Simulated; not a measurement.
# Single-point calculation, with input and output: CeNiAs

System: CeNiAs (P-6m2, 3 atoms in the cell).
Method: DFT, PBE, paw_fr, spin-orbit coupling, Ueff = 3 eV on Ce f.

The structure derives from a Materials Project entry. The run did not end well.

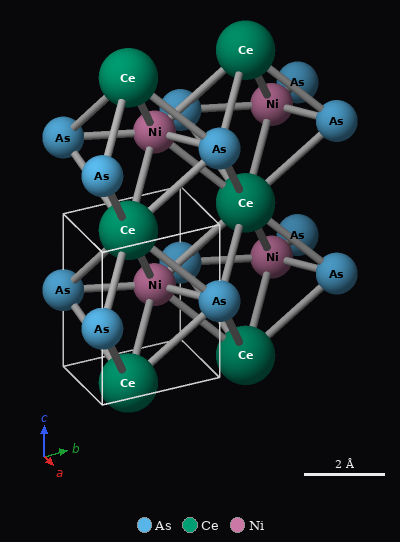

Figure 1. The structure (ball-and-stick view of the cell of the calculation, repeated 1 × 2 × 2, seen slightly off an axis). An atom can appear more than once, as a periodic image.

What the run reported:

- outcome: stopped at the time limit
- space group (tolerance 0.01 Å): P-6m2 (187)
- hardware: 2 threads of Arm Neoverse V2, 24 GiB of memory available, shared host
- wall time: 2.1 min (CPU time 4.2 min)
- peak memory: 1.4 GiB

What went wrong:

Settings chosen away from the usual ones: hamiltonian.hubbard = {"sites": [{"species": "Ce", "l": "f", "u_eff": 3.0}], "double_counting": "amf"}, hamiltonian.pseudopotentials = {"kind": "paw_fr"}, magnetization = {"noncollinear": true, "spin_orbit": true}. The run was cut off by its time limit, so the output is incomplete. The program warns: the SCF threshold is looser than advised for the printed stress; cancelled by the caller after 18 completed SCF iterations.

The input:
```yaml
crystal:
  lattice:
    - [4.110131124499, 2.886753685128e-11, 0.0]
    - [-2.055065562274, 3.559477966687, 0.0]
    - [0.0, 0.0, 3.9762271579]
  atoms:
    - { symbol: As, position: [0.0, 0.0, 0.5] }
    - { symbol: Ce, position: [0.6666666666667, 0.3333333333333, 0.0], spin: 1.0, spin_axis: [0, 0, 1] }
    - { symbol: Ni, position: [0.3333333333333, 0.6666666666667, 0.5], spin: 0.8, spin_axis: [0, 0, -1] }
basis:
  ecutwfc: 420
  ecutrho_ratio: 4
kpoints:
  mp_grid: { grid: [10, 10, 8] }
hamiltonian:
  xc: pbe
  hubbard: { sites: [{ species: Ce, l: f, u_eff: 3.0 }], double_counting: amf }
  pseudopotentials: { kind: paw_fr }
scf:
  occupations: { method: gaussian, width: 0.05 }
output:
  forces: true
  stress: true
magnetization:
  noncollinear: true
  spin_orbit: true
```

Run as:
```bash
dft run input.yaml --threads 2 --pin off --max-ram 2662MiB --backend cpu --events-out ev --progress --plain --runs-dir out
```

What the program printed:
```
Warning: output.stress: scf.convergence.dr2_threshold = 1e-7 eV (the SCF's general default) is looser than the 3e-10 eV advised for a printed stress (1e-10 eV for each atom of the cell: 3). What an SCF threshold leaves in a stress goes as its square root, and in the free energy as the threshold itself, and one threshold admits the most on a small cell: of the crystals measured, under no hybrid functional and no lock of the moments, on runs that ended without the residual-converged pass, on stresses that held no estimate of that error, the worst erred by over 100 MPa in a component at 1e-7 eV an atom and by under 5 at 1e-10. Set scf.convergence.dr2_threshold to 3e-10 eV or tighter. The threshold is an SCF's pass mark: one that does not reach it within its budget of iterations ends unconverged, or closes short of it on a stop that the run arms, and scf.convergence.dr2_threshold's page says what that costs each kind of run
As: projections on atomic orbitals take those of the free atom [Ar] 3d10 4s2 4p3, of charge +0.00 (hamiltonian.pseudopotentials.projection_atoms); the dataset's partial waves leave at most 1.3e-9 of an orbital's norm unspanned inside its sphere
Ce: projections on atomic orbitals take those of the free atom [Kr 4d10] 4f1 5s2 5p6 5d1 6s2, of charge +0.00 (hamiltonian.pseudopotentials.projection_atoms); the dataset's partial waves leave at most 7.5e-7 of an orbital's norm unspanned inside its sphere
Ni: projections on atomic orbitals take those of the free atom [Ne] 3s2 3p6 3d8 4s2, of charge +0.00 (hamiltonian.pseudopotentials.projection_atoms); the dataset's partial waves leave at most 2.0e-9 of an orbital's norm unspanned inside its sphere
band count auto-derived: 66, from the close of a first SCF at 54 (N_el = 45.0; filled up to band 45; 54 by the electrons, moments and atoms)
Engine: dft, aarch64-unknown-linux-gnu
Pseudopotentials: kind: paw_fr
Pseudopotential: As, paw_fr, valence charge 15, recommended cutoff 420 eV (normal), As.paw#standard-fr
Pseudopotential: Ce, paw_fr, valence charge 12, recommended cutoff 420 eV (normal), Ce.paw#standard-fr
Pseudopotential: Ni, paw_fr, valence charge 18, recommended cutoff 420 eV (normal), Ni.paw#standard-fr
Functional definition: PBE
  parameter kappa = 0.804
  parameter beta = 0.06672455060314922
  exchange = pbe_x(kappa = kappa, mu = beta*pi^2/3)
  correlation = pbe_c(beta = beta)
Crystal: 3 atoms, lattice volume = 58.172 Å³
Basis set: ecut = 420 eV, 1141 PW (Γ), exchange–correlation on 60×60×54 points (8 copies of the dense FFT grid, shifted against one another)
Bands: 54, of which v1, the nominal top of the filled ones, is band 45 counted from 1 (44 counted from 0)
Symmetry: 6 space group operations + 6 with time reversal
Magnetic group: BNS 187.213 (UNI 1443), of the structure as read, at distance tolerance 3.9e-5 Å
k-points: 110 of 800 (time reversal used)
Projection manifold: j_resolved (fully-relativistic pseudo-atomic orbitals)
Non-local potential: As, projectors of the file, l = 0: 2, l = 1: 4, l = 2: 6, l = 3: 2
Non-local potential: Ce, projectors of the file, l = 0: 3, l = 1: 4, l = 2: 4, l = 3: 6
Non-local potential: Ni, projectors of the file, l = 0: 3, l = 1: 4, l = 2: 6, l = 3: 2
PAW form: soft (Blöchl's): semilocal exchange-correlation on the pseudo side does not see the compensation charge
PAW one-centre angular grid: As, 590 points (default); XC on 64 Gauss nodes
PAW one-centre angular grid: Ce, 590 points (default); XC on 64 Gauss nodes
PAW one-centre angular grid: Ni, 590 points (default); XC on 64 Gauss nodes
Initial density: superposition of atomic densities (chi_scale 0.1, normalization cell, long waves kept (reshape's long-wave potential 0.00 eV rms))
Starting moments: Σ|m| = 1.8 μB on 2 of 3 sites
Initial wavefunctions: pseudopotential atomic-orbital guess
Functional: x = pbe(κ = 0.804, μ = 0.2195149727645171), c = pbe(β = 0.06672455060314922)
SCF iter   1: F=—  HF=-17286.981706 eV  |F-HF|=—  |Δ(HF+E_count)|=         —  Δρ=2.54e-1  dr2=3.15e1  dr2_m=1.12e0  ethr=3.10e-3  |M|=1.64e-1 ∫|m|=3.35e-1 μB  |m|>n=0.0e0 m-floor=0.0e0 τ_xc=8.5e-16 mc-row=0.0e0  β_m=0.30  ⟨swp⟩=5.9  Hψ=30171  notcnv=0  defer=25
preconditioner: auto → Kerker (q_TF=auto, 2.614 Å⁻¹)  [metal: Δε(μ)=0.003 eV  Ē_g=10.187 eV  σ=0.050 eV  W_gap=0.03  n_scr=20 (ndim 8)  ℏωp=24.3 eV  f_vac=0.002  D(μ)=2.58/eV (n_scr^D=20)]
spin=Noncollinear: Kerker preconditioning applied to the charge; magnetization (m_x, m_y, m_z) channels mix plain (no charge-response kernel on spin).
SCF iter   2: F=—  HF=-17282.201532 eV  |F-HF|=—  |Δ(HF+E_count)|=    4.78e0  Δρ=1.35e-1  dr2=5.50e0  dr2_m=2.98e-1  ethr=3.10e-3  |M|=2.57e-2 ∫|m|=4.58e-1 μB  |m|>n=0.0e0 m-floor=0.0e0 τ_xc=4.0e-5 mc-row=0.0e0  β_m=0.30  ⟨swp⟩=8.4  Hψ=19948  notcnv=0  defer=274
SCF iter   3: F=—  HF=-17281.055983 eV  |F-HF|=—  |Δ(HF+E_count)|=    1.15e0  Δρ=5.94e-2  dr2=1.59e0  dr2_m=2.65e-1  ethr=3.10e-3  |M|=3.37e-1 ∫|m|=6.21e-1 μB  |m|>n=0.0e0 m-floor=0.0e0 τ_xc=7.9e-5 mc-row=0.0e0  β_m=0.30  ⟨swp⟩=8.0  Hψ=16288  notcnv=0  defer=289
SCF iter   4: F=—  HF=-17281.131471 eV  |F-HF|=—  |Δ(HF+E_count)|=   7.55e-2  Δρ=9.39e-2  dr2=5.85e0  dr2_m=5.54e-1  ethr=3.10e-3  |M|=7.02e-1 ∫|m|=1.17e0 μB  |m|>n=0.0e0 m-floor=0.0e0 τ_xc=2.5e-4 mc-row=0.0e0  β_m=0.30  ⟨swp⟩=10.2  Hψ=16234  notcnv=0  defer=272
SCF iter   5: F=—  HF=-17288.341819 eV  |F-HF|=—  |Δ(HF+E_count)|=    7.21e0  Δρ=2.27e-1  dr2=2.91e1  dr2_m=3.27e-1  ethr=3.10e-3  |M|=1.22e-1 ∫|m|=2.22e-1 μB  |m|>n=0.0e0 m-floor=0.0e0 τ_xc=5.8e-4 mc-row=0.0e0  β_m=0.30  ⟨swp⟩=11.5  Hψ=27931  notcnv=0  defer=126
SCF iter   6: F=—  HF=-17284.094353 eV  |F-HF|=—  |Δ(HF+E_count)|=    4.25e0  Δρ=1.44e-1  dr2=1.41e1  dr2_m=1.29e-1  ethr=3.10e-3  |M|=9.74e-2 ∫|m|=2.11e-1 μB  |m|>n=0.0e0 m-floor=0.0e0 τ_xc=2.2e-3 mc-row=0.0e0  β_m=0.30  ⟨swp⟩=6.7  Hψ=13070  notcnv=0  defer=358
SCF iter   7: F=—  HF=-17281.921969 eV  |F-HF|=—  |Δ(HF+E_count)|=    2.17e0  Δρ=1.05e-1  dr2=7.58e0  dr2_m=6.27e-2  ethr=3.10e-3  |M|=1.11e-1 ∫|m|=2.12e-1 μB  |m|>n=0.0e0 m-floor=0.0e0 τ_xc=1.6e-3 mc-row=0.0e0  β_m=0.30  ⟨swp⟩=7.6  Hψ=14007  notcnv=0  defer=337
SCF iter   8: F=—  HF=-17280.876885 eV  |F-HF|=—  |Δ(HF+E_count)|=    1.05e0  Δρ=2.68e-2  dr2=2.40e-1  dr2_m=9.60e-2  ethr=3.10e-3  |M|=3.91e-1 ∫|m|=5.52e-1 μB  |m|>n=0.0e0 m-floor=0.0e0 τ_xc=9.0e-4 mc-row=0.0e0  β_m=0.30  ⟨swp⟩=9.2  Hψ=17432  notcnv=0  defer=410
SCF iter   9: F=—  HF=-17280.927869 eV  |F-HF|=—  |Δ(HF+E_count)|=   5.10e-2  Δρ=3.77e-2  dr2=5.72e-1  dr2_m=1.93e-1  ethr=5.34e-4  |M|=5.85e-1 ∫|m|=7.50e-1 μB  |m|>n=0.0e0 m-floor=0.0e0 τ_xc=6.0e-4 mc-row=0.0e0  β_m=0.30  ⟨swp⟩=9.0  Hψ=16565  notcnv=0  defer=259
SCF iter  10: F=—  HF=-17281.052587 eV  |F-HF|=—  |Δ(HF+E_count)|=   1.25e-1  Δρ=5.18e-2  dr2=9.10e-1  dr2_m=3.71e-1  ethr=5.34e-4  |M|=8.18e-1 ∫|m|=1.01e0 μB  |m|>n=0.0e0 m-floor=0.0e0 τ_xc=1.2e-3 mc-row=0.0e0  β_m=0.30  ⟨swp⟩=7.4  Hψ=11535  notcnv=0  defer=316
SCF iter  11: F=—  HF=-17281.315475 eV  |F-HF|=—  |Δ(HF+E_count)|=   2.63e-1  Δρ=4.09e-2  dr2=2.67e-1  dr2_m=2.33e-1  ethr=5.34e-4  |M|=8.41e-1 ∫|m|=1.03e0 μB  |m|>n=0.0e0 m-floor=0.0e0 τ_xc=1.8e-3 mc-row=0.0e0  β_m=0.30  ⟨swp⟩=9.1  Hψ=15719  notcnv=0  defer=277
SCF iter  12: F=—  HF=-17281.546899 eV  |F-HF|=—  |Δ(HF+E_count)|=   2.31e-1  Δρ=3.49e-2  dr2=5.28e-1  dr2_m=1.62e-1  ethr=5.34e-4  |M|=8.36e-1 ∫|m|=1.06e0 μB  |m|>n=0.0e0 m-floor=0.0e0 τ_xc=4.5e-3 mc-row=0.0e0  β_m=0.30  ⟨swp⟩=7.3  Hψ=11105  notcnv=0  defer=297
SCF iter  13: F=—  HF=-17281.800912 eV  |F-HF|=—  |Δ(HF+E_count)|=   2.54e-1  Δρ=4.07e-2  dr2=7.34e-1  dr2_m=1.09e-1  ethr=5.34e-4  |M|=8.46e-1 ∫|m|=1.07e0 μB  |m|>n=0.0e0 m-floor=0.0e0 τ_xc=9.1e-3 mc-row=0.0e0  β_m=0.30  ⟨swp⟩=6.9  Hψ=11409  notcnv=0  defer=357
SCF iter  14: F=—  HF=-17281.720727 eV  |F-HF|=—  |Δ(HF+E_count)|=   8.02e-2  Δρ=3.18e-2  dr2=4.31e-1  dr2_m=5.52e-2  ethr=5.34e-4  |M|=8.33e-1 ∫|m|=1.05e0 μB  |m|>n=0.0e0 m-floor=0.0e0 τ_xc=1.3e-2 mc-row=0.0e0  β_m=0.30  ⟨swp⟩=7.7  Hψ=11880  notcnv=0  defer=314
Mixer restart at iter 14: flushing history
spin-set hold released at iteration 14 (site moments contracting): the magnetisation degrees of freedom join the quasi-Newton model from the next iteration; the mixer history was flushed
SCF iter  15: F=—  HF=-17281.619295 eV  |F-HF|=—  |Δ(HF+E_count)|=   1.01e-1  Δρ=1.74e-2  dr2=1.20e-1  dr2_m=1.83e-2  ethr=5.34e-4  |M|=8.12e-1 ∫|m|=1.04e0 μB  |m|>n=0.0e0 m-floor=0.0e0 τ_xc=1.0e-2 mc-row=0.0e0  β_m=0.48  ⟨swp⟩=7.9  Hψ=13859  notcnv=0  defer=331
SCF iter  16: F=—  HF=-17281.602799 eV  |F-HF|=—  |Δ(HF+E_count)|=   1.65e-2  Δρ=1.86e-2  dr2=1.63e-1  dr2_m=4.82e-3  ethr=2.66e-4  |M|=7.46e-1 ∫|m|=9.95e-1 μB  |m|>n=0.0e0 m-floor=0.0e0 τ_xc=5.5e-3 mc-row=0.0e0  β_m=0.47  ⟨swp⟩=9.2  Hψ=15113  notcnv=0  defer=345
SCF iter  17: F=—  HF=-17281.601721 eV  |F-HF|=—  |Δ(HF+E_count)|=   1.08e-3  Δρ=1.16e-2  dr2=5.51e-2  dr2_m=5.70e-3  ethr=2.66e-4  |M|=7.23e-1 ∫|m|=9.89e-1 μB  |m|>n=0.0e0 m-floor=0.0e0 τ_xc=5.2e-3 mc-row=0.0e0  β_m=0.53  ⟨swp⟩=6.5  Hψ=11796  notcnv=0  defer=265
SCF iter  18: F=—  HF=-17281.618303 eV  |F-HF|=—  |Δ(HF+E_count)|=   1.66e-2  Δρ=7.43e-3  dr2=5.29e-3  dr2_m=8.11e-3  ethr=1.22e-4  |M|=6.61e-1 ∫|m|=9.52e-1 μB  |m|>n=0.0e0 m-floor=0.0e0 τ_xc=5.4e-3 mc-row=0.0e0  β_m=0.19  ⟨swp⟩=6.1  Hψ=11836  notcnv=0  defer=230
```

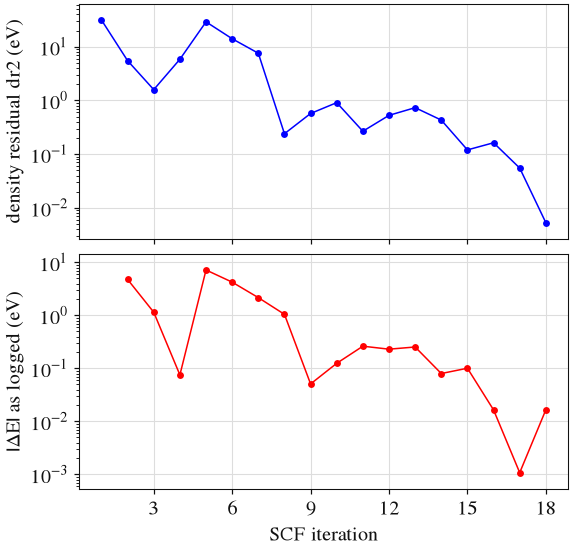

Figure 2. Convergence of the self-consistent field: density residual dr2 and size of the energy change against the SCF iteration. The run ended after 18 iterations.

```
Error: SIGTERM received: cancelled by the caller after 18 completed SCF iterations
```
